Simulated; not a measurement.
Ga$_{2}$S$_{3}$

Input file:

```
crystal:
  lattice:
    - [5.5599967, -3.1959141015, 0.0131544651]
    - [5.5599967, 3.1959141015, 0.0131544651]
    - [-3.6239441123, 0.0, 5.9939045395]
  atoms:
    - { symbol: Ga, position: [0.6381068184, 0.4444131834, 0.1251079565] }
    - { symbol: Ga, position: [0.4444131834, 0.6381068184, 0.6251079565] }
    - { symbol: Ga, position: [0.2672811543, 0.1334197555, 0.116064258] }
    - { symbol: Ga, position: [0.1334197555, 0.2672811543, 0.616064258] }
    - { symbol: S, position: [0.9078683243, 0.0804826675, 0.9799466706] }
    - { symbol: S, position: [0.0804826675, 0.9078683243, 0.4799466706] }
    - { symbol: S, position: [0.4346398034, 0.242006112, 0.5018136147] }
    - { symbol: S, position: [0.242006112, 0.4346398034, 1.0018136147] }
    - { symbol: S, position: [0.5917455613, 0.7586166199, 0.0098775002] }
    - { symbol: S, position: [0.7586166199, 0.5917455613, 0.5098775002] }
basis:
  ecutwfc: 420
kpoints:
  mp_grid: { grid: [6, 6, 6] }
hamiltonian:
  xc: pbesol
scf:
  occupations: { method: fixed }
output:
  forces: true
  stress: true
  eigenvalues: true
  write_density: true
  write_potential: true
  elf: true
  volumetric_format: npy
relax:
  adjacent_minimum: "off"
  f_tol: 0.001
  max_steps: 60
  cell: { stress_tol: 0.01 }
```

Run with:

```sh
dft run input.yaml --threads 8 --pin off --max-ram 22528MiB --backend cpu --events-out ev --progress --plain --runs-dir out
```

Below, planes, directions and counts refer to the conventional cell (a = 11.12 Å, b = 6.39 Å, c = 7.00 Å, α = 90.00°, β = 121.02°, γ = 90.00°).

The fields are those of the relaxed geometry.

Space group Cc.

Computed with DFT PBEsol, scalar-relativistic, plane waves, PAW.

The density is the valence pseudo-density of a PAW calculation; it isn't the true density close to the nuclei.

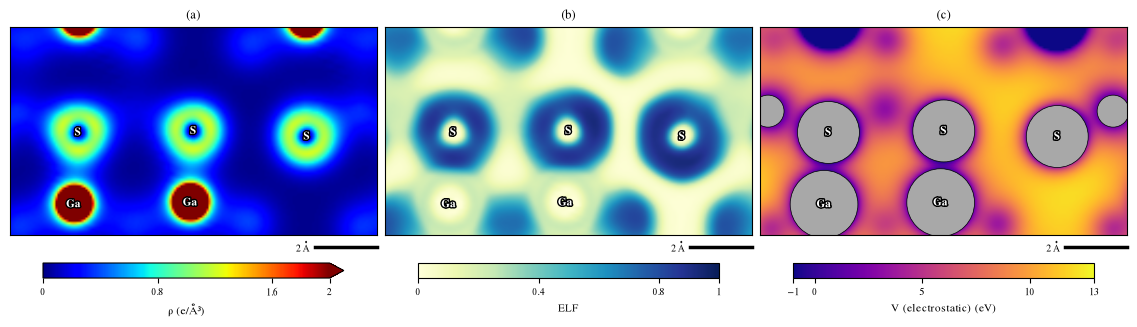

Figure 1. (a) valence electron density; (b) electron localisation function; (c) electrostatic potential energy of an electron on the (010) plane of the conventional cell. Grey discs cover the atomic cores in the potential map.

What does the map show?

Answer. The section cuts through Ga and S sites. Ga–S (2.31 Å): ρ at the midpoint is about 0.58 e/Å³; the ELF peaks at about 0.90 in the valence shell of S, 0.8 Å from its nucleus, and is about 0.70 at the midpoint. Between the atoms the lowest density in this plane is 0.02 e/Å³. The ELF also peaks beside S, away from the bonds: lone-pair regions. Outside the cores the potential energy rises away from the atoms and is highest about 2.0 Å from the nearest atoms; its zero is arbitrary.

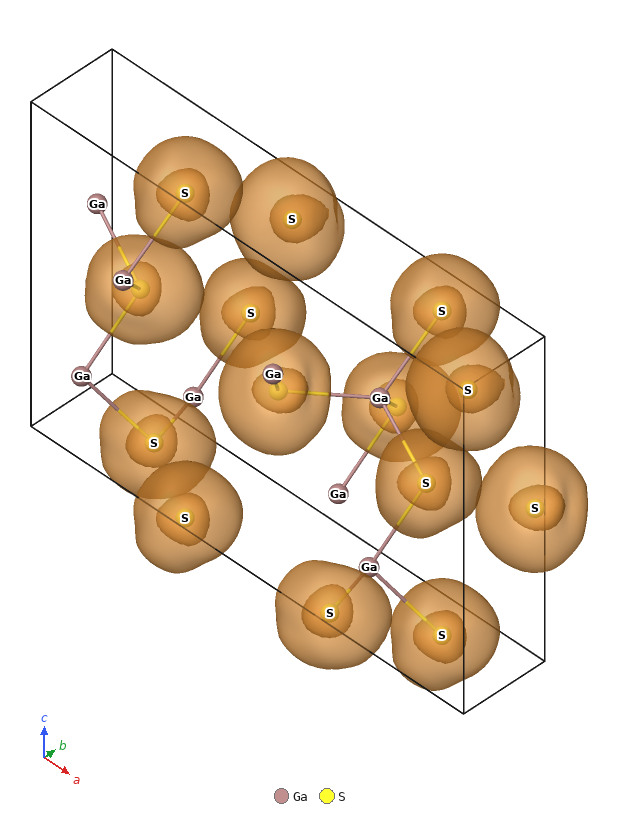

Figure 2. Isosurface of the ELF at 0.7 (orange), seen slightly off an axis. Core shells and regions of very low density are left out. Sticks mark near contacts.

What do the ELF domains correspond to?

Answer. At this value the surface marks out twelve regions on S in which the atom's valence shell and bonds are merged, counted in one cell of 20 atoms. Any copies at cell faces, edges or corners count once.


Ga–S (2.20 Å): the ELF peaks at about 0.85 in the valence shell of S, 0.8 Å from its nucleus, and is about 0.70 at the midpoint.

Metal or insulator at this level of theory?

Answer. It is gapped, with a Kohn–Sham gap of 1.8 eV on the k-point mesh (the band edges may lie off the mesh, which would make the gap smaller).

The PBEsol cell relaxation behind this (10 atoms in its input) took 51 s of wall time on 8 threads of Arm Neoverse V1, with a peak memory of 1.1 GiB. The host was shared, so the time is rough. The program was a development build.
